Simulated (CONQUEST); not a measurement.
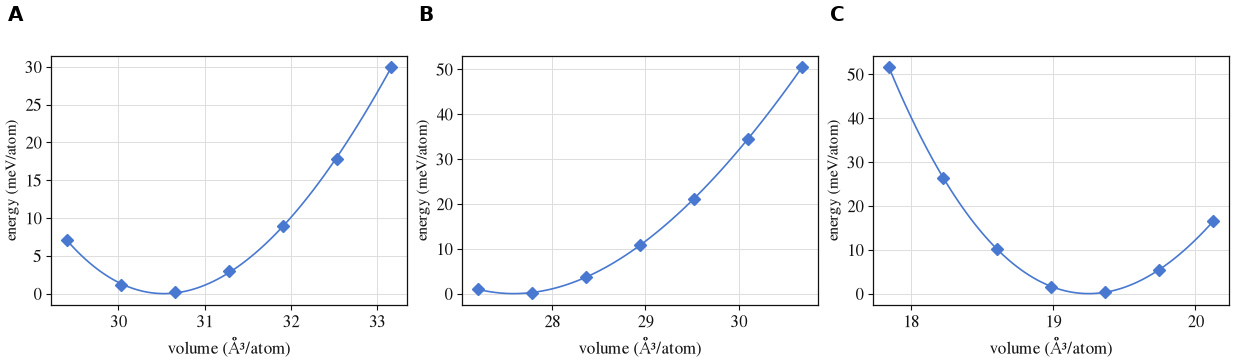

Each panel shows the energy against volume for one of these solids: CdSe, F-43m (No. 216); SnTe, Fm-3m (No. 225); TaS₂, P-3m1 (No. 164).

Calculation (CONQUEST 1.3): DFT in numerical atomic orbitals with pseudopotentials, no spin polarisation; energies at scaled volumes of the given cell, shape and fractions fixed, counted from the fit's minimum, third-order Birch-Murnaghan fit. Level: LDA.

> Which panel belongs to which solid?

A is SnTe (energy from 0.16 meV/atom to 29.94 meV/atom, V0 30.53 Å³/atom, B0 50.4 GPa); B is CdSe (energy from 0.23 meV/atom to 50.47 meV/atom, V0 27.59 Å³/atom, B0 56.8 GPa); C is TaS₂ (energy from 0.27 meV/atom to 51.62 meV/atom, V0 19.25 Å³/atom, B0 143 GPa).

For TaS₂, limits of the calculation: shape and atomic fractions are frozen while scaling, which makes layered, chain and framework solids too stiff.

Cost: 3 timed runs behind this (LDA equation of state) took 3.2 to 9.4 min of wall time each, on one thread of various AMD EPYC and Intel Xeon processors. The hosts were shared with other jobs.
